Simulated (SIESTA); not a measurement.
System: SiO₂ (space group P6_322).

Calculation (SIESTA 5.4.2): DFT in numerical atomic orbitals with pseudopotentials, no spin polarisation; energies at scaled volumes of the given cell, shape and fractions fixed, counted from the fit's minimum, third-order Birch-Murnaghan fit. All runs: no spin polarisation.

k mesh 4×4×2; occupations Fermi–Dirac; smearing width 0.05 eV; potentials PseudoDojo 0.4 standard, converted to PSML, two zetas on semicore shells.

Predict the pressure against volume, with one curve for each functional. The cases: PBEsol; LDA.

The fitted equilibrium volumes, smallest first, are LDA 15.916, PBEsol 16.355 Å³/atom. The fitted bulk moduli, smallest first, are PBEsol 141.2, LDA 149.0 GPa. For PBEsol, the pressure falls from 15.65 GPa at volume 14.92 Å³/atom to −3.78 GPa at 16.82 Å³/atom, and changes sign near 16.36 Å³/atom. For LDA, the pressure falls from 10.97 GPa at volume 14.92 Å³/atom to −7.39 GPa at 16.82 Å³/atom, and changes sign near 15.92 Å³/atom.

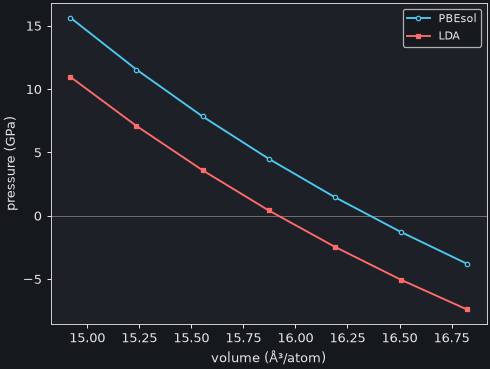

Limits of the calculation: mulliken charges mean little with such far-reaching orbitals; the atomic fractions, and in a volume scan the shape, are frozen while scaling, which makes layered, chain and framework solids too stiff.

Wall-clock times with 12 atoms in the input: LDA single point (7 runs), 5.7 to 8.1 min each; PBEsol single point (7 runs), 6.3 to 8.6 min each; LDA equation of state, 46 min; PBEsol equation of state, 49 min. They ran on one thread of Intel Xeon at 2.5 GHz (Skylake/Cascade Lake). This isn't a like-for-like benchmark. The hosts were shared with other jobs.
